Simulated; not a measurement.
System: Si$_{2}$W (slab).

```cif
data_structure
_symmetry_space_group_name_H-M 'P 1'
_symmetry_Int_Tables_number 1
_cell_length_a 3.2025
_cell_length_b 3.2025
_cell_length_c 23.4949
_cell_angle_alpha 90.000
_cell_angle_beta 90.000
_cell_angle_gamma 90.000
_cell_volume 240.96
loop_
_atom_site_label
_atom_site_type_symbol
_atom_site_fract_x
_atom_site_fract_y
_atom_site_fract_z
_atom_site_occupancy
Si1 Si 0.00000 0.00000 0.36178 1
W1 W 0.50000 0.50000 0.41684 1
Si2 Si 0.00000 0.00000 0.47189 1
Si3 Si 0.50000 0.50000 0.52567 1
W2 W 0.00000 0.00000 0.58039 1
Si4 Si 0.50000 0.50000 0.63389 1
```

Theory: DFT PBEsol, scalar-relativistic, plane waves, PAW.

What can the converged valence pseudo-density and electron localisation function tell about the bonding?

Answer. Si–Si (2.54 Å): ρ at the midpoint is about 0.35 e/Å³; the ELF peaks at about 0.55 in the valence shell of Si, 1.0 Å from its nucleus, and is about 0.50 at the midpoint.
Si–W (2.56 Å): ρ is about 0.48 e/Å³ halfway; the ELF peaks at about 0.80 in the valence shell of Si, 0.9 Å from its nucleus, and is about 0.45 at the midpoint.

Metal or insulator at this level of theory?

Answer. It has no gap at the Fermi level at this level of theory.

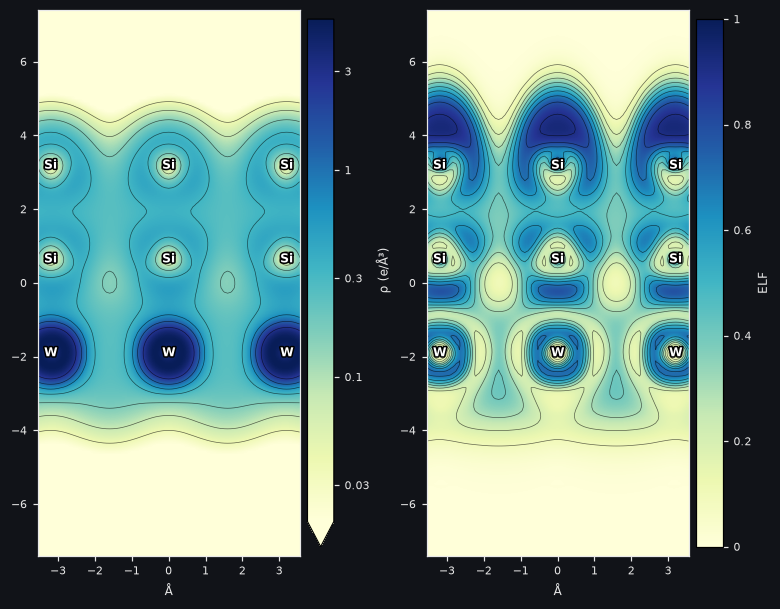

Computed valence pseudo-density and electron localisation function on the (100) plane of the calculation cell, a cut from vacuum to vacuum, in this order. 

Core electrons are frozen (PAW), and the valence fields are smoothed inside the atomic spheres.

Timing: a run of the PBEsol relaxation behind this (6 atoms in its input) needed 24 s (wall time) on one thread of Intel Xeon 6975P-C (Granite Rapids), with a peak memory of 0.5 GiB. The command was `dft run input.yaml --threads 1 --pin off --max-ram 2560MiB --backend cpu --events-out ev --progress --plain --runs-dir out`. The host was shared, so the time is rough. The program was a development build.
